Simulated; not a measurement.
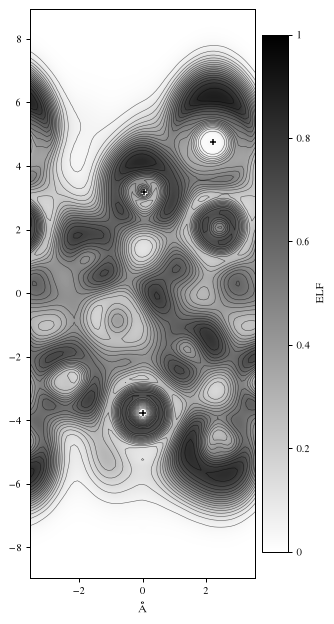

The electron localisation function on a plane through atoms (crosses mark nuclei in the plane).

Level of theory: DFT PBEsol, scalar-relativistic, plane waves, PAW.

Candidates:
A. Si6GeW3 (slab), a = 3.20 Å, b = 4.52 Å, c = 26.91 Å, α = 90.00°, β = 90.00°, γ = 110.76°. Relaxed with some atoms or directions held in place (force components of up to 0.9 eV/Å remain).
B. IrO2 (slab), a = 3.15 Å, b = 4.47 Å, c = 27.89 Å, α = 90.00°, β = 90.00°, γ = 90.00°. Computed without spin polarisation.

Question: Which candidate gave the map?

Answer: Candidate A: Si6GeW3 on the (110) plane of the calculation cell, a cut from vacuum to vacuum, which holds W, Si and Ge. Si–Ge (2.67 Å): the ELF peaks at about 0.75 in the valence shell of Si, 0.9 Å from its nucleus, and is about 0.55 at the midpoint.

Time and hardware: of two timed runs behind this (PBEsol relaxation; inputs of 10 to 18 atoms), the shorter took 13 min of wall time and the longer 16 min, on 2 threads of Arm Neoverse V1. The hosts were shared, and the program was a development build.
